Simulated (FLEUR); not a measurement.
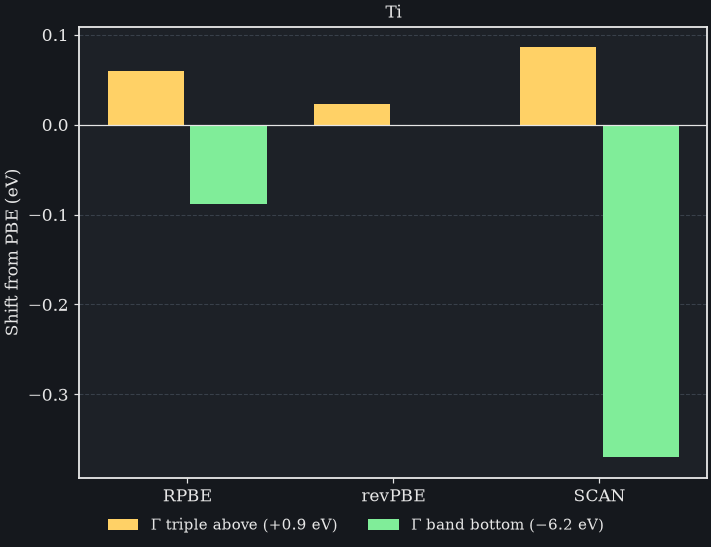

Levels near the Fermi level of fcc Ti, space group Fm-3m, 1 atom in the primitive cell (cubic a = 4.060 Å), a metal, by four methods on one cell, as shifts from PBE. Each level is counted from the Fermi level of its run and named by k point, degeneracy (spin aside) and side; the legend gives its PBE energy; the band bottom is the lowest valence level above the core-like shells.

**Which method departs most from PBE, and how?**

SCAN: it moves Γ triple above by +0.09 eV and Γ band bottom by −0.37 eV. At these levels the other methods stay within 0.09 eV of PBE.

**How does the occupied bandwidth compare?**

The Fermi level lies 6.15 eV (PBE), 6.24 eV (RPBE), 6.15 eV (revPBE) and 6.52 eV (SCAN) above the band bottom.

| method | Γ triple above (eV) | Γ band bottom (eV) |
| --- | --- | --- |
| PBE | 0.91 | −6.15 |
| RPBE | 0.97 | −6.24 |
| revPBE | 0.93 | −6.15 |
| SCAN | 1.00 | −6.52 |

Settings. PBE: all-electron, 11×11×11 k mesh, Fermi-Dirac smearing of 0.05 eV (FLEUR MaX-R8.1 (later development tree)). RPBE: all-electron, 11×11×11 k mesh, Fermi-Dirac smearing of 0.05 eV (FLEUR). revPBE: all-electron, 11×11×11 k mesh, Gaussian smearing of 0.05 eV (FLEUR MaX-R8.1 (later development tree)). SCAN: all-electron, 11×11×11 k mesh, Fermi-Dirac smearing of 0.05 eV (FLEUR MaX-R8.1 (later development tree)). No run carries moments or holds spin-orbit coupling.

This isn't the form of Ti at room conditions, which is hcp. SCAN: the meta-GGA is that of a development version, with a GGA for the radial functions and cores and without core tails. The Fermi levels are those of this mesh and smearing.

Wall time of the runs: RPBE single point, 14 s; PBE single point, 14 s; SCAN band structure, 15 s; revPBE single point, 36 s. They ran on one thread of various Arm Neoverse processors. Launch command of the longest: `inpgen -f crystal.txt -profile fast; fleur_MPI`. The times give a sense of scale, and aren't a controlled comparison. The hosts were shared with other jobs.
